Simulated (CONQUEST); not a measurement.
# LaP: 7 runs along one coordinate

System: LaP (Fm-3m, 4 atoms in the cell).
Method: Kohn-Sham DFT of a periodic cell, PBEsol, PseudoDojo NC PBEsol, no spin polarisation (CONQUEST 1.3).

The 7 runs differ only in the geometry, by an even scaling of the cell at fixed fractional positions. The structure derives from an entry of the Crystallography Open Database.

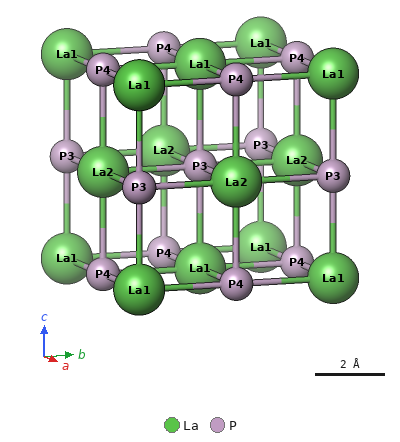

Figure 1. The structure of run 4 (ball-and-stick view of the cell 2 times as large as that of the calculation, set on its symmetry axes, seen slightly off an axis; atoms are numbered from 1 in the order of the input). An atom can appear more than once, as a periodic image.

## Input of run 4
```
IO.Title LaP
IO.Coordinates coords.dat
IO.FractionalAtomicCoords T
IO.Iprint 2
IO.Iprint_init 1
General.NumberOfSpecies 2
General.PseudopotentialType hamann
AtomMove.TypeOfRun static
AtomMove.FullStress T
Grid.PointsAlongX 40
Grid.PointsAlongY 40
Grid.PointsAlongZ 60
DM.SolutionMethod diagon
Diag.MPMesh T
Diag.GammaCentred T
Diag.MPMeshX 6
Diag.MPMeshY 6
Diag.MPMeshZ 5
Diag.kT 0.00183747
minE.SCTolerance 1e-6
SC.MaxIters 100
IO.AtomChargeOutput T
%block ChemicalSpeciesLabel
1 138.910 La
2 30.970 P
%endblock
```

Command:
```bash
OMP_NUM_THREADS=1 Conquest
```

Lattice vectors (Å) and fractional positions of run 4:
```
   4.260318    0.000000    0.000000
   0.000000    4.260318    0.000000
   0.000000    0.000000    6.025000
La  0.000000  0.000000  0.000000
La  0.500000  0.500000  0.500000
P   0.000000  0.000000  0.500000
P   0.500000  0.500000  0.000000
```

Run 6 has the same physical settings and fractional positions; its lattice vectors (Å) are:
```
   4.316382    0.000000    0.000000
   0.000000    4.316382    0.000000
   0.000000    0.000000    6.104285
```

## Results, with one run withheld

| run | volume per atom (Å³) | free energy per atom, from the lowest run given (meV) | pressure (GPa) |
| --- | --- | --- | --- |
| 1 | 25.699 | 14.65 | 3.94 |
| 2 | 26.245 | 4.02 | 2.13 |
| 3 | 26.792 | 0.00 | 0.20 |
| 4 | 27.339 | 2.05 | −1.39 |
| 5 | 27.886 | 9.18 | −2.67 |
| 6 | 28.432 | ? | ? |
| 7 | 28.979 | 35.60 | −5.09 |

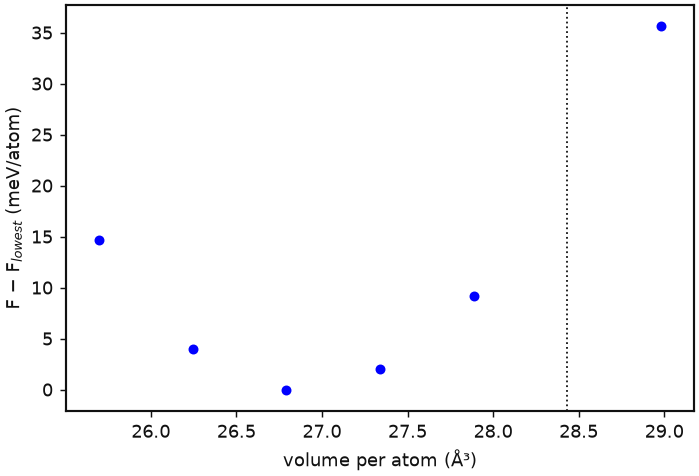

Figure 2. Free energy per atom of the runs given; the dotted line marks run 6.

Estimate the energy of run 6 from the others.

A cubic polynomial in V^(−2/3) (the Birch–Murnaghan form), fitted to the 6 runs given, misses them by at most 0.07 meV per atom. With x = V^(−2/3) − 0.11078 Å⁻², it reads F = 0.61902 − 1742.9 x + 1.2301e+06 x² + 1.406e+07 x³ (meV per atom). At run 6 it gives 20.52 meV per atom, and the run itself gives 20.23. The slope of the fit gives a pressure −dF/dV of −3.91 GPa there, and the run prints −3.88 GPa. The fit has its minimum at 26.866 Å³ per atom, where V d²F/dV² gives 83 GPa: the bulk modulus at this level, since symmetry fixes the shape and the positions.

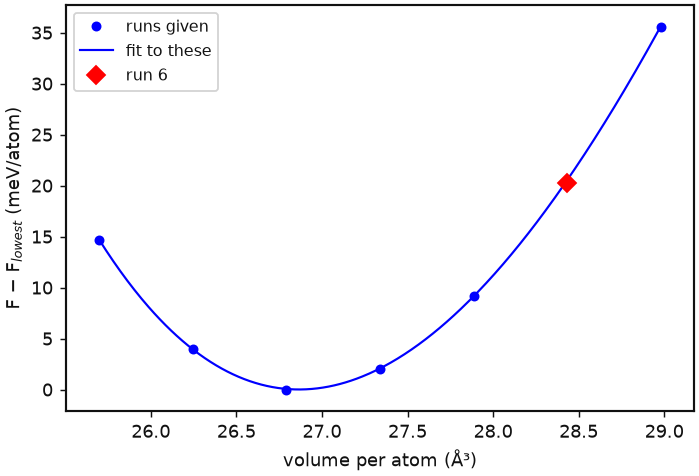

Figure 3. The fit and the withheld run.

## Some lines of the output (run 6)
```
[...]
          DFT Total Energy                 :       -84.226856716060638 Ha
          Free Energy (E-TS)               :       -84.275133820182276 Ha
          DFT Total Energy                 :       -84.257561814896150 Ha
          Free Energy (E-TS)               :       -84.269746860344668 Ha
          DFT Total Energy                 :       -84.269502626870036 Ha
          Free Energy (E-TS)               :       -84.269764686356055 Ha
          DFT Total Energy                 :       -84.269545862536631 Ha
          Free Energy (E-TS)               :       -84.269753939026927 Ha
          DFT Total Energy                 :       -84.269571595424907 Ha
          Free Energy (E-TS)               :       -84.269753658735723 Ha
          DFT Total Energy                 :       -84.269571285499325 Ha
      | Free Energy as E-TS      =       -84.269753658735723 Ha
      |* DFT total energy        =       -84.269571285499325 Ha
    force: Average pressure:     -3.88114042 GPa
```

Notes: With a small basis of atomic orbitals these values can differ much from converged plane-wave results.

Cost: 7 timed runs behind this (PBEsol equation of state) needed 56 to 68 s of wall time each (median 61 s), on one thread of Intel Xeon 6975P-C (Granite Rapids). The hosts were shared, so the times are rough.
